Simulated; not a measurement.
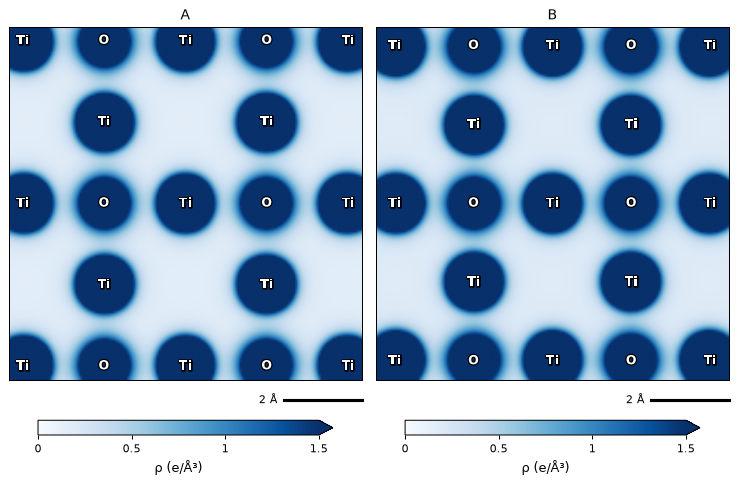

TiO. The valence pseudo-density of two cells that differ in size, on the (010) plane of each (indices in the axes of the calculation cell), at one length scale and on one colour scale; one has 10.9 and the other 12.0 Å³ an atom.

All numbers below come from DFT PBEsol, scalar-relativistic, plane waves, PAW.

The density is the valence pseudo-density of a PAW calculation; it isn't the true density close to the nuclei.

The larger cell:

```
Ti O
1.0
     4.16371    0.00000    0.00000
     0.00000    4.16371    0.00000
     0.00000    0.00000    4.16371
Ti O
3 3
Direct
  0.50000 0.50000 0.00000
  0.00000 0.50000 0.50000
  0.50000 0.00000 0.50000
  0.00000 0.50000 0.00000
  0.50000 0.00000 0.00000
  0.00000 0.00000 0.50000
```

The smaller cell: a = 4.034 Å, b = 4.034 Å, c = 4.034 Å, α = 90.00°, β = 90.00°, γ = 90.00°.

### Which is the denser cell? Describe the effect of the change.

Panel B is the smaller cell, by 9 % in volume. From the larger cell to the smaller, the shortest Ti–O contact goes from 2.08 to 2.02 Å, and the density at its midpoint from 0.49 to 0.57 e/Å³; the pressure goes from −18 to 0.0 GPa.

Timing: of two timed runs behind this (inputs of 6 atoms), the shorter needed 9.9 s of wall time and the longer 37 s, on one thread of AMD EPYC 7R43 (Zen 3) or Intel Xeon 6975P-C (Granite Rapids). For example: PBEsol single point, 9.9 s. The hosts were shared, and the program was a development build.
